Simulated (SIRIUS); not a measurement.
**A series of single points on SnS**

System: SnS (F-43m, 2 atoms in the cell).
Method: Kohn-Sham DFT of a periodic cell, PBEsol, dojo-sr-pbesol-0.4.1-standard, no spin polarisation (SIRIUS 7.12.0).

The 7 runs differ only in the geometry, by an even scaling of the cell at fixed fractional positions. The structure derives from a Materials Project entry.

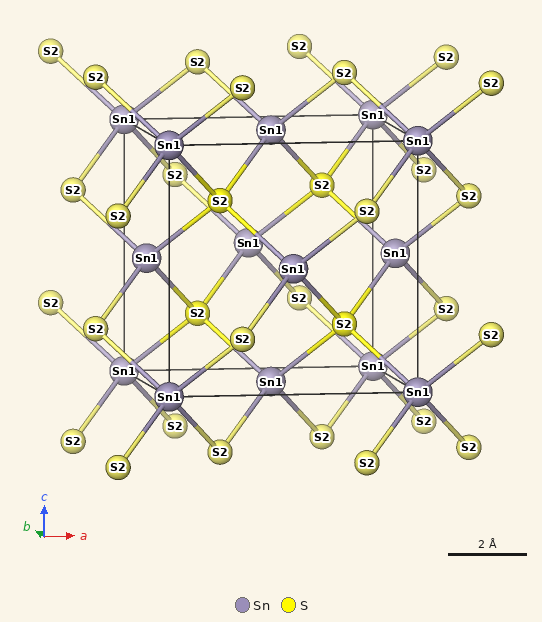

Figure 1. The structure of run 4 (ball-and-stick view of the cell 4 times as large as that of the calculation, set on its symmetry axes, seen slightly off an axis; neighbours outside the cell are drawn fainter; atoms are numbered from 1 in the order of the input). An atom can appear more than once, as a periodic image.

## Input of run 4
```
{
  "control": {
    "processing_unit": "cpu",
    "verbosity": 2,
    "num_bands_to_print": 17,
    "print_forces": true,
    "print_stress": true
  },
  "parameters": {
    "electronic_structure_method": "pseudopotential",
    "xc_functionals": ["XC_GGA_X_PBE_SOL", "XC_GGA_C_PBE_SOL"],
    "gk_cutoff": 8.5,
    "pw_cutoff": 17.0,
    "ngridk": [7, 7, 7],
    "shiftk": [0, 0, 0],
    "smearing": "fermi_dirac",
    "smearing_width": 0.0018374661,
    "num_bands": 17,
    "num_mag_dims": 0,
    "num_dft_iter": 100,
    "energy_tol": 1e-08,
    "density_tol": 1e-06
  },
  "iterative_solver": {
    "type": "davidson",
    "min_tolerance": 1e-10
  },
  "mixer": {
    "type": "anderson",
    "beta": 0.7,
    "max_history": 8
  },
  "settings": {
    "tol_ne": 1e-10,
    "pseudo_grid_cutoff": 6.5
  },
  "unit_cell": {
    "lattice_vectors": [
      [0.0, 6.170224138013, 6.170224138013],
      [6.170224138013, 0.0, 6.170224138013],
      [6.170224138013, 6.170224138013, 0.0]
    ],
    "atom_coordinate_units": "lattice",
    "atom_types": ["Sn", "S"],
    "atom_files": {
      "S": "S.json",
      "Sn": "Sn.json"
    },
    "atoms": {
      "Sn": [
        [0.0, 0.0, 0.0]
      ],
      "S": [
        [0.25, 0.25, 0.25]
      ]
    }
  }
}
```

Command:
```bash
upf_to_json S.upf
upf_to_json Sn.upf
OMP_NUM_THREADS=1 sirius.scf --input=sirius.json --output=out.json --task=0
```

Run 6 differs from it as follows:
```diff
-      [0.0, 6.170224138013, 6.170224138013],
-      [6.170224138013, 0.0, 6.170224138013],
-      [6.170224138013, 6.170224138013, 0.0]
+      [0.0, 6.25142060909, 6.25142060909],
+      [6.25142060909, 0.0, 6.25142060909],
+      [6.25142060909, 6.25142060909, 0.0]
```

## Results, with one run withheld

```tsv
run	volume per atom (Å³)	free energy per atom, from the lowest run given (meV)	pressure (GPa)	gap on the mesh (eV)
1	32.722	0.06	0.39	0.12
2	33.418	0.00	−0.37	0.19
3	34.114	3.16	−1.08	0.26
4	34.810	9.28	−1.74	0.32
5	35.506	18.12	−2.34	0.38
6	36.203	?	?	?
7	36.899	43.02	−3.37	0.48
```

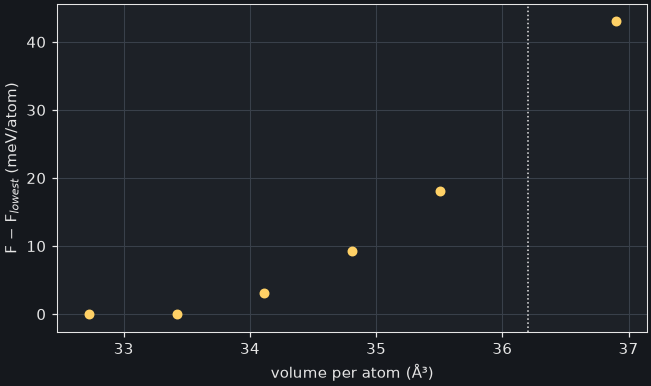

Figure 2. Free energy per atom of the runs given; the dotted line marks run 6.

What should run 6 give?

A cubic polynomial in V^(−2/3) (the Birch–Murnaghan form), fitted to the 6 runs given, misses them by under 0.01 meV per atom. With x = V^(−2/3) − 0.09430 Å⁻², it reads F = 6.5088 − 5067.2 x + 9.399e+05 x² − 3.645e+06 x³ (meV per atom). At run 6 it gives 29.44 meV per atom, and the run itself gives 29.45. The slope of the fit gives a pressure −dF/dV of −2.87 GPa there, and the run prints −2.88 GPa. The fit has its minimum at 33.081 Å³ per atom, where V d²F/dV² gives 36.9 GPa: the bulk modulus at this level, since symmetry fixes the shape and the positions. The gap on the mesh goes, without turning, from 0.12 eV in run 1 to 0.48 eV in run 7; run 6 has 0.43 eV. These are gaps of this functional on this mesh, which can miss the band edges; they aren't the measured gap.

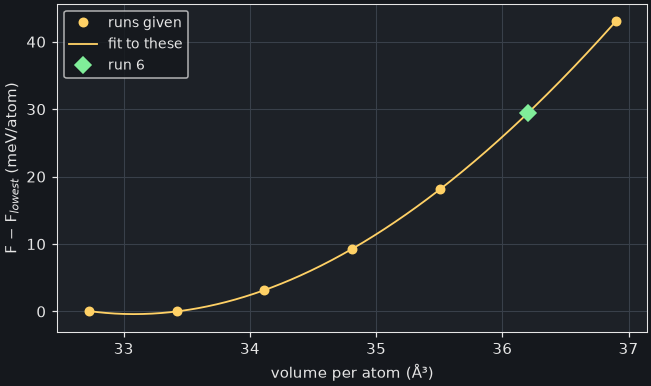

Figure 3. The fit and the withheld run.

## Some lines of the output (run 6)
```
[...]
[find] Total energy                   :     -89.65307898 (Ha),    -179.30615796 (Ry)
[find] Free energy (E-TS)             :     -89.65309884 (Ha),    -179.30619769 (Ry)
[find] band gap (eV)                  :       0.43046948
[find] Efermi                         :       0.16406926
[find] Total energy                   :     -89.65307897 (Ha),    -179.30615795 (Ry)
[find] Free energy (E-TS)             :     -89.65309885 (Ha),    -179.30619769 (Ry)
[find] band gap (eV)                  :       0.43042064
[find] Efermi                         :       0.16407014
[find] Total energy                   :     -89.65307898 (Ha),    -179.30615795 (Ry)
[find] Free energy (E-TS)             :     -89.65309885 (Ha),    -179.30619770 (Ry)
[find] band gap (eV)                  :       0.43042950
[find] Efermi                         :       0.16406988
[find] band gap (eV)                  :       0.43041997
[find] Efermi                         :       0.16407008
```

Time and hardware: 7 timed runs behind this (PBEsol single point; inputs of 2 atoms) needed 34 to 45 s of wall time each (median 37 s), on one thread of Intel Xeon Platinum 8488C (Sapphire Rapids). The hosts were shared, so the times are rough.
